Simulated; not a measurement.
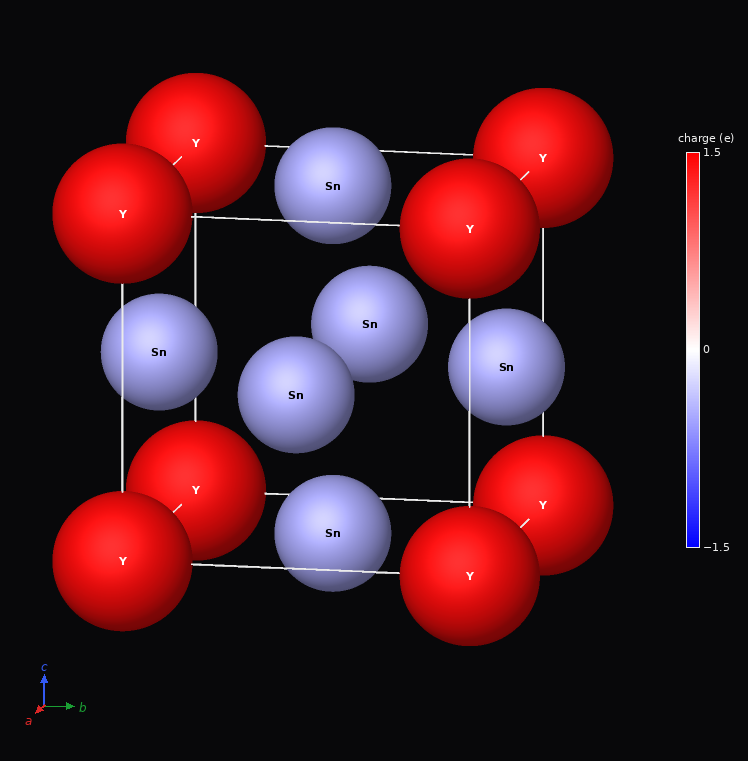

An orthographic spheres-only view of the structure, slightly off an axis. One simulation cell is framed, with atoms on its boundary repeated. The atoms of this YSn₃ cell are coloured by their Bader charge.

Setup: DFT, PAW plane waves, PBE; a basis cut at 420 eV, k-mesh 7×7×7, Fermi-Dirac smearing of 0.1 eV, no spin polarisation.

### Which element is the most positive, and which the most negative?

Most positive: Y; most negative: Sn. Charges: about Y +1.4 e; Sn -0.5 e.

Where the cell comes from: a structure as deposited in the Crystallography Open Database, scaled to 99.4 % of the listed volume. No relaxation was applied. It went into a calculation with the program.

Time and hardware: the run behind this (4 atoms in its input) took 20 s of wall time on one thread (processor not recorded). The program was a development build.
